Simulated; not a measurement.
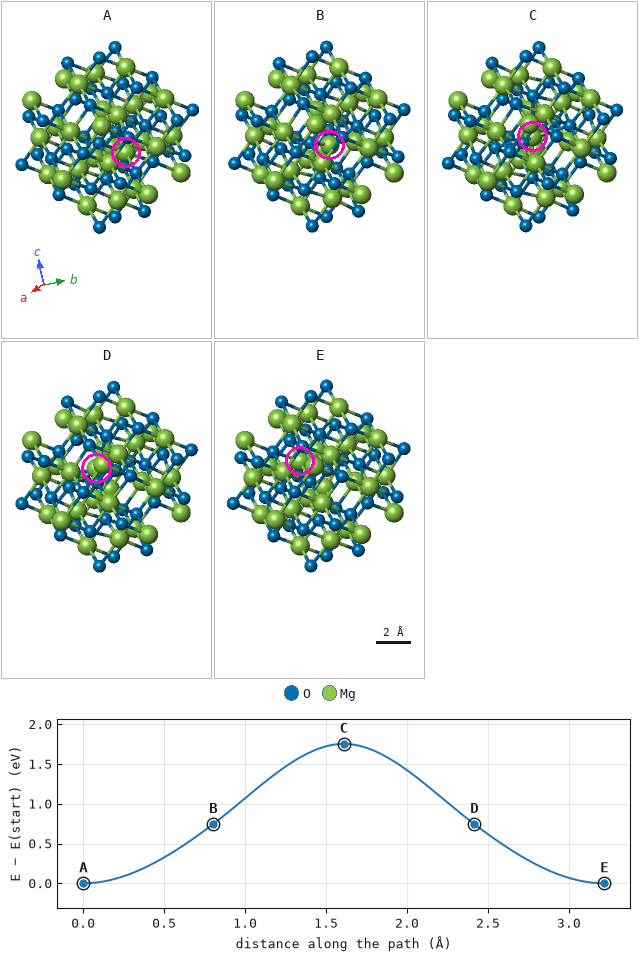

A search for the minimum-energy path of a defect cell of composition Mg7O8 with a Mg vacancy (15 atoms in the cell) by the nudged elastic band. Images are numbered from 0 (start) to 4 (end). Frames A to E are images 0, 1, 2, 3, 4. Style: ball-and-stick. Shown: the atoms within 5.7 Å of the middle of the path, slightly off an axis. The moving atom is ringed, with any periodic copies. Bonds to atoms that aren't drawn are left out.

Method: DFT, PAW plane waves, PBE. Settings: plane-wave cutoff 420 eV; k-point mesh 3 × 3 × 3; Fermi-Dirac smearing 0.1 eV; 3 movable images; climbing image; force threshold 0.1 eV/Å; iteration limit 40.

Q: Read off the barrier and say what moves.

A: The barrier is about 1.75 eV in both directions, with image 2 at the top; the ends have the same energy. It is a vacancy jump: a nearby atom moves into the empty site and leaves its own site empty. A Mg atom travels furthest, 3.02 Å from end to end, along [0 −1 1], on a straight line. At the highest image its nearest neighbour (O) is 1.80 Å away, against 2.14 Å at the start, and the surrounding atoms stand up to 0.22 Å off the mean of their end positions. The band converged in 5 iterations. The largest component of the band force went from 6.5 to 0.074 eV/Å. The climbing image converged on the top of the path. Its curvatures weren't checked. The force threshold of 0.1 eV/Å is loose, so the barrier is approximate.

Limits of the set-up: the periodic images lie only 6.1 Å apart, so the values are limited by the cell's size.

The run took 68 s on 4 threads of Intel(R) Xeon(R) Platinum 8488C (Sapphire Rapids) (shared host), peak memory 1.1 GiB.
